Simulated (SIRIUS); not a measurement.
**Energy of CaS along an even scaling of the cell**

System: CaS (Fm-3m, 2 atoms in the cell).
Method: Kohn-Sham DFT of a periodic cell, PBEsol, dojo-sr-pbesol-0.4.1-standard, no spin polarisation (SIRIUS 7.10.0).

The 7 runs differ only in the geometry, by an even scaling of the cell at fixed fractional positions. The structure derives from an entry of the Crystallography Open Database.

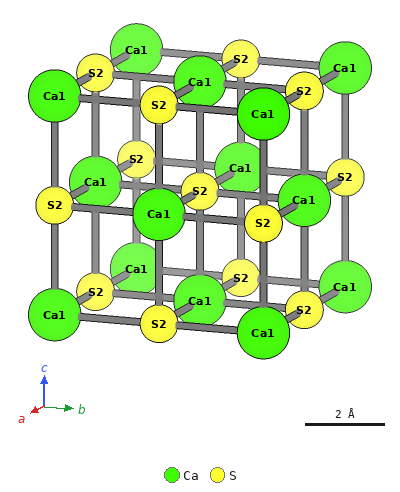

Figure 1. The structure of run 4 (ball-and-stick view of the cell 4 times as large as that of the calculation, set on its symmetry axes, seen slightly off an axis; atoms are numbered from 1 in the order of the input). An atom can appear more than once, as a periodic image.

## Input of run 4
```
{
  "control": {
    "processing_unit": "cpu",
    "verbosity": 2,
    "num_bands_to_print": 15,
    "print_forces": true,
    "print_stress": true
  },
  "parameters": {
    "electronic_structure_method": "pseudopotential",
    "xc_functionals": ["XC_GGA_X_PBE_SOL", "XC_GGA_C_PBE_SOL"],
    "gk_cutoff": 8.3,
    "pw_cutoff": 16.6,
    "ngridk": [8, 8, 8],
    "shiftk": [0, 0, 0],
    "smearing": "fermi_dirac",
    "smearing_width": 0.0018374661,
    "num_bands": 15,
    "num_mag_dims": 0,
    "num_dft_iter": 100,
    "energy_tol": 1e-08,
    "density_tol": 1e-06
  },
  "iterative_solver": {
    "type": "davidson",
    "min_tolerance": 1e-09,
    "tolerance_scale": [0.1, 0.25]
  },
  "mixer": {
    "type": "anderson",
    "beta": 0.7,
    "max_history": 8
  },
  "settings": {
    "tol_ne": 1e-10,
    "pseudo_grid_cutoff": 6.5
  },
  "unit_cell": {
    "lattice_vectors": [
      [0.0, 5.372491372311, 5.372491372311],
      [5.372491372311, 0.0, 5.372491372311],
      [5.372491372311, 5.372491372311, 0.0]
    ],
    "atom_coordinate_units": "lattice",
    "atom_types": ["Ca", "S"],
    "atom_files": {
      "S": "S.json",
      "Ca": "Ca.json"
    },
    "atoms": {
      "Ca": [
        [0.0, 0.0, 0.0]
      ],
      "S": [
        [0.5, 0.5, 0.5]
      ]
    }
  }
}
```

Command:
```bash
upf_to_json S.upf
upf_to_json Ca.upf
OMP_NUM_THREADS=1 sirius.scf --input=sirius.json --output=out.json --task=0
```

Run 6 differs from it as follows:
```diff
-      [0.0, 5.372491372311, 5.372491372311],
-      [5.372491372311, 0.0, 5.372491372311],
-      [5.372491372311, 5.372491372311, 0.0]
+      [0.0, 5.443190155874, 5.443190155874],
+      [5.443190155874, 0.0, 5.443190155874],
+      [5.443190155874, 5.443190155874, 0.0]
```

## Results, with one run withheld

```tsv
run	volume per atom (Å³)	free energy per atom, from the lowest run given (meV)	pressure (GPa)	gap on the mesh (eV)
1	21.600	4.44	2.16	2.07
2	22.060	0.29	0.74	2.13
3	22.519	0.00	−0.54	2.18
4	22.979	3.20	−1.69	2.23
5	23.439	9.53	−2.73	2.28
6	23.898	?	?	?
7	24.358	30.37	−4.50	2.36
```

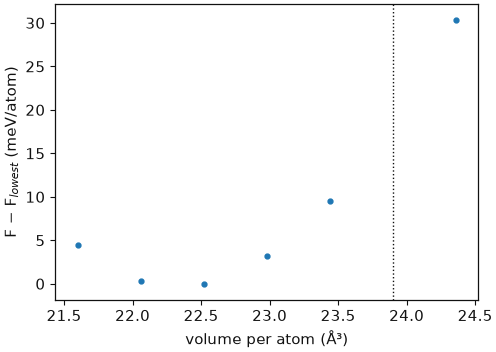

Figure 2. Free energy per atom of the runs given; the dotted line marks run 6.

Estimate the energy of run 6 from the others.

A cubic polynomial in V^(−2/3) (the Birch–Murnaghan form), fitted to the 6 runs given, misses them by under 0.01 meV per atom. With x = V^(−2/3) − 0.12438 Å⁻², it reads F = 1.5386 − 2122.1 x + 6.0499e+05 x² + 2.38e+05 x³ (meV per atom). At run 6 it gives 18.67 meV per atom, and the run itself gives 18.68. The slope of the fit gives a pressure −dF/dV of −3.65 GPa there, and the run prints −3.66 GPa. The fit has its minimum at 22.323 Å³ per atom, where V d²F/dV² gives 61.5 GPa: the bulk modulus at this level, since symmetry fixes the shape and the positions. The gap on the mesh goes, without turning, from 2.07 eV in run 1 to 2.36 eV in run 7; run 6 has 2.32 eV. These are gaps of this functional on this mesh, which can miss the band edges; they aren't the measured gap.

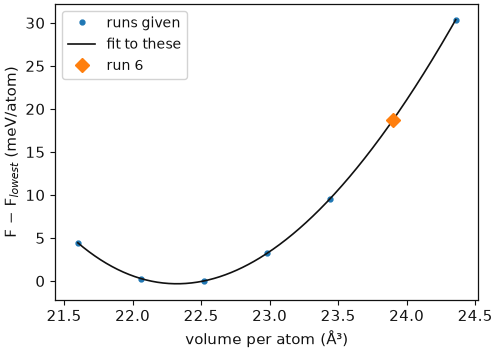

Figure 3. The fit and the withheld run.

## Some lines of the output (run 6)
```
[...]
[find] Total energy                   :     -49.82089441 (Ha),     -99.64178882 (Ry)
[find] Free energy (E-TS)             :     -49.82089441 (Ha),     -99.64178882 (Ry)
[find] band gap (eV)                  :       2.31836467
[find] Efermi                         :       0.24685495
[find] Total energy                   :     -49.82089445 (Ha),     -99.64178891 (Ry)
[find] Free energy (E-TS)             :     -49.82089445 (Ha),     -99.64178891 (Ry)
[find] band gap (eV)                  :       2.31781618
[find] Efermi                         :       0.24685103
[find] Total energy                   :     -49.82089446 (Ha),     -99.64178892 (Ry)
[find] Free energy (E-TS)             :     -49.82089446 (Ha),     -99.64178892 (Ry)
[find] band gap (eV)                  :       2.31800498
[find] Efermi                         :       0.24685477
[find] band gap (eV)                  :       2.31801352
[find] Efermi                         :       0.24685503
```

Cost: 7 timed runs behind this (PBEsol single point; inputs of 2 atoms) took 30 to 33 s of wall time each (median 31 s), on one thread of Arm Neoverse V2. The hosts were shared with other jobs, which can slow a run.
